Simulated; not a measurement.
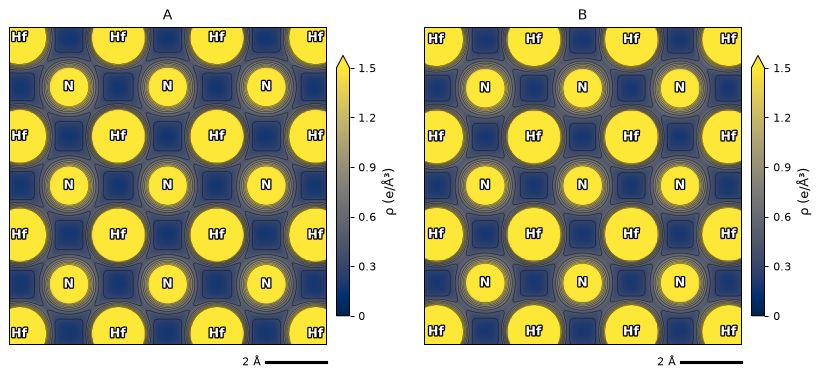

HfN. The valence charge density (pseudo) of two cells that differ in size, on the (101) plane of each (indices in the axes of the calculation cell), at one length scale and on one colour scale: A has 12.2 Å³ an atom and B 11.7.

The calculation used an electronic-structure code, Kohn-Sham DFT of a periodic cell, PBEsol, built-in PAW.

Core electrons are frozen (PAW), and the valence fields are smoothed inside the atomic spheres.

The larger cell:

```
CELL_PARAMETERS angstrom
0.00000 2.30025 2.30025
2.30025 0.00000 2.30025
2.30025 2.30025 0.00000
ATOMIC_POSITIONS crystal
Hf 0.00000 0.00000 0.00000
N 0.50000 0.50000 0.50000
```

The smaller cell: a = 3.212 Å, b = 3.212 Å, c = 3.212 Å, α = 60.00°, β = 60.00°, γ = 60.00°.

What does the compression do to the bonding and the properties?

From the larger cell to the smaller, the shortest Hf–N contact goes from 2.30 to 2.27 Å, and the density at its midpoint from 0.47 to 0.5 e/Å³; the pressure goes from −16 to −7 GPa.

Cost: of two timed runs behind this (PBEsol single point; inputs of 2 atoms), the shorter took 4.1 s of wall time and the longer 4.9 s, on one thread of Intel Xeon at 2.3 GHz. The hosts were shared, and the program was a development build.
